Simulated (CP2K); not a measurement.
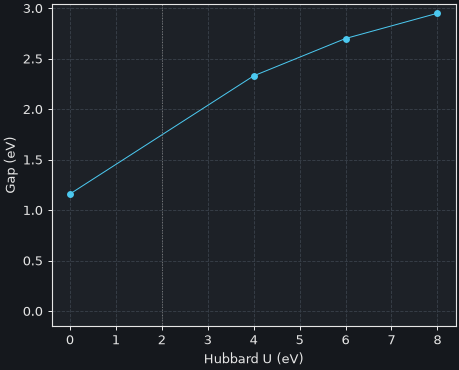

Band gap on the k mesh against U. One run is left out (dotted line).

System: zincblende CuI, space group F-43m, 2 atoms in the primitive cell; cubic a = 6.063 Å. A Hubbard U on Cu d is varied. CP2K; PBE, GTH_POTENTIALS I GTH-PBE-q7, Cu GTH-PBE-q11; DZVP-MOLOPT-SR-GTH basis, no spin polarisation, no spin-orbit coupling, 6×6×6 k mesh in the self-consistent step.

| U (eV) | gap (eV) |
| --- | --- |
| 0 | 1.16 |
| 4 | 2.33 |
| 6 | 2.70 |
| 8 | 2.95 |

Q: Estimate the gap at U = 2 eV.

A: A parabola through the gapped points gives 1.81 eV; the run gives 1.80 eV.

The gap goes from 1.16 eV at U = 0 eV to 2.95 eV at U = 8 eV. For each eV of U it grows by 0.32 eV at first and by 0.12 eV at the end.

The basis of atomic orbitals isn't converged, which shifts gaps and empty levels. Spin-orbit coupling is left out, which matters for I. The U term came out negative, which shows unphysical Mulliken occupations. LDA, GGA and most meta-GGA functionals understate gaps. The size of a U depends on the program's projectors, so values don't carry over to other programs.

Time and hardware: 5 timed runs behind this (inputs of 2 atoms) took 28 to 31 s of wall time each (median 31 s), on one thread of Arm Neoverse V1. Launch command: `OMP_NUM_THREADS=1 cp2k.psmp -i cui_pdos.inp -o cui_pdos.out`. The hosts were shared with other jobs.
